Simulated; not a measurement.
The calculation's input:

```
crystal:
  lattice:
    - [4.66, 0.0, 0.0]
    - [0.0, 4.66, 0.0]
    - [-2.33, -2.33, 5.56]
  atoms:
    - { symbol: Hg, position: [0.116, 0.116, 0.232] }
    - { symbol: Hg, position: [0.884, 0.884, 0.768] }
    - { symbol: Br, position: [0.347, 0.347, 0.694] }
    - { symbol: Br, position: [0.653, 0.653, 0.306] }
basis:
  ecutwfc: 420
  fft_grid_basis: typed
kpoints:
  mp_grid: { grid: [8, 8, 8] }
hamiltonian:
  xc: pbesol
  pseudopotentials: { kind: paw }
scf:
  occupations: { method: gaussian, width: 0.05 }
  n_extra_bands: 6
output:
  forces: true
  stress: false
  eigenvalues: true
  bader: false
  write_density: false
  volumetric_format: npy
  band_densities:
    - { e_range: [-1.57, -0.96] }
    - { e_range: [0.96, 1.57] }
    - { e_range: [-5.28, -3.83] }
    - { e_range: [-3.83, -2.4] }
    - { e_range: [-5.29, -0.94] }
    - { e_range: [-6.43, -5.66] }
    - { e_range: [-7.05, -6.81] }
  dos:
    e_range: [-30, 8]
    de: 0.02
    method: { smearing: { sigma: 0.03, scheme: gaussian } }
    projected: { site_lists: { Br: [Br], Hg: [Hg] } }
checkpoint:
  read: start.run
  write: ck
  compress: false
  write_wavefunctions: false
  write_every: 100000
```

Launched as:

```sh
dft run input.yaml --threads 1 --pin off --max-ram 2560MiB --backend cpu --events-out ev --progress --plain --runs-dir out
```

The picture shows the conventional cell (a = 4.66 Å, b = 4.66 Å, c = 11.12 Å, α = 90.00°, β = 90.00°, γ = 90.00°).

Space group I4/mmm. Spin-orbit coupling, left out here, splits and shifts the levels of such heavy elements, by tenths of an eV up to several eV.

These are results of DFT PBEsol, scalar-relativistic, plane waves, PAW, not measurements.

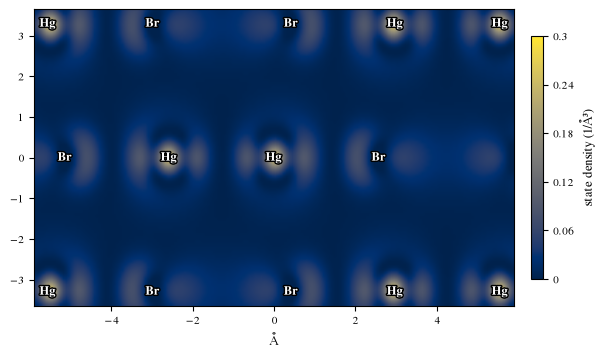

HgBr. Density of the Kohn–Sham states from +1.9 to +2.5 eV about the valence-band maximum (the bottom of the conduction band), scaled to one electron a cell: a map on the (11̄0) plane of the conventional cell.

Core electrons are frozen (PAW), so the fields are smoothed inside the atomic spheres.

Describe these states.

Projected on a minimal set of atomic orbitals (Löwdin), they are Hg 6s (65 %) and Br 4p (30 %). In space (atomic cells sized by Bader volumes) the density divides as Hg about 55 % and Br about 45 %. It nearly vanishes midway along the shortest Hg–Hg contact.

The run took 23 s on 1 thread of Arm Neoverse N1, with other jobs on the host, peak memory 0.43 GiB.
